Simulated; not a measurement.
```
Si C
1.0
    -5.77692    3.33531    6.36502
     5.77692   -3.33531    6.36502
     3.85128    6.67061   -6.36502
Si C
32 1
Direct
  0.22895 0.06931 0.25699
  0.73719 0.57504 0.25181
  0.10830 0.44770 0.50130
  0.60652 0.94594 0.49775
  0.48503 0.32272 0.74766
  0.97135 0.81176 0.74210
  0.87805 0.19817 0.99953
  0.35661 0.69683 0.99950
  0.31238 0.50540 0.25886
  0.82489 0.98830 0.25608
  0.19964 0.88148 0.53147
  0.66753 0.34926 0.46717
  0.56823 0.73180 0.74296
  0.05305 0.24594 0.74020
  0.94003 0.61740 0.99943
  0.50503 0.10612 0.00046
  0.37834 0.25497 0.22604
  0.93213 0.76504 0.26316
  0.29218 0.64393 0.50866
  0.78308 0.13473 0.49035
  0.66827 0.50127 0.73573
  0.15147 0.02789 0.77235
  0.05126 0.39384 0.99952
  0.56117 0.86320 0.99955
  0.50417 0.67504 0.24900
  0.00342 0.17709 0.25137
  0.37809 0.04827 0.50524
  0.87239 0.54255 0.49392
  0.75150 0.92524 0.74767
  0.25467 0.42547 0.75004
  0.12782 0.80445 0.99956
  0.65801 0.31097 0.99991
  0.32036 0.14336 0.99917
```

Level of theory: DFT PBE, scalar-relativistic, plane waves, PAW.

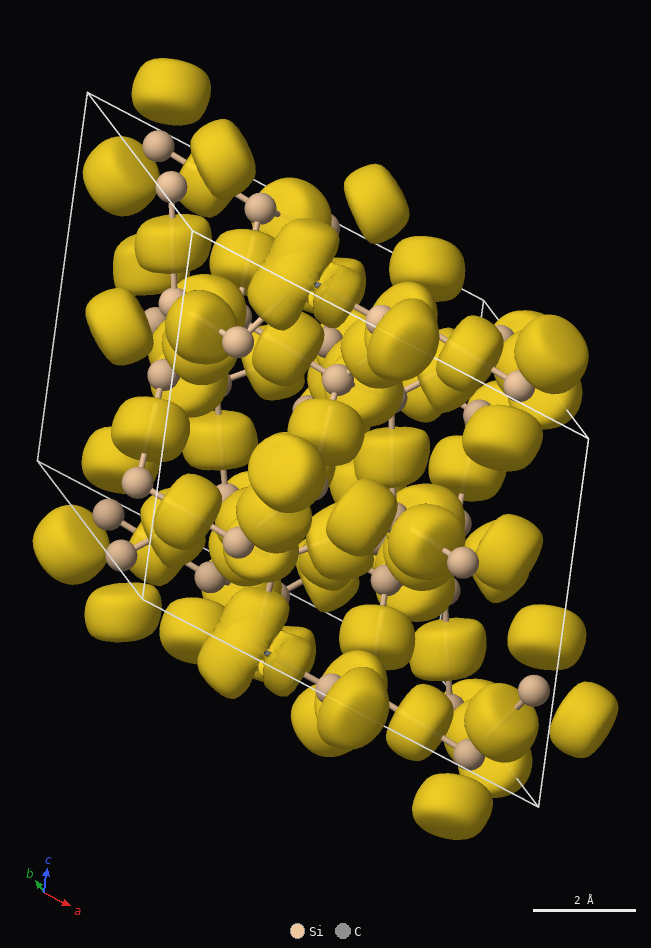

Si$_{32}$C (cell with a defect). Isosurface of the ELF at 0.75 (yellow), seen slightly off an axis. Only the valence region is drawn (cores and ρ < 0.01 e/Å³ removed). Sticks mark near contacts.

In a PAW calculation such maps are meaningful between the atoms, not at the nuclei.

Q: Where are the electrons localised?

A: At this value the surface marks out 62 regions between bonded Si–Si atoms (shared pairs) and one region on C in which the atom's valence shell and bonds are merged, counted in one cell of 33 atoms. Regions shared between cells count once.

Values along some short contacts:
Si–C (1.75 Å): the ELF peaks at about 0.90 between the atoms; a covalent bond. Si–Si (2.31 Å): the ELF peaks at about 0.95 between the atoms, as expected for a covalent bond.

Run time: a run of the PBE relaxation behind this (33 atoms in its input) needed 2 min of wall time on 4 threads of Intel Xeon Platinum 8488C (Sapphire Rapids), with a peak memory of 1.6 GiB. Command: `dft run input.yaml --threads 4 --pin off --max-ram 8192MiB --backend cpu --events-out ev --progress --plain --runs-dir out`. The host was shared, so the time is rough. The program was a development build.
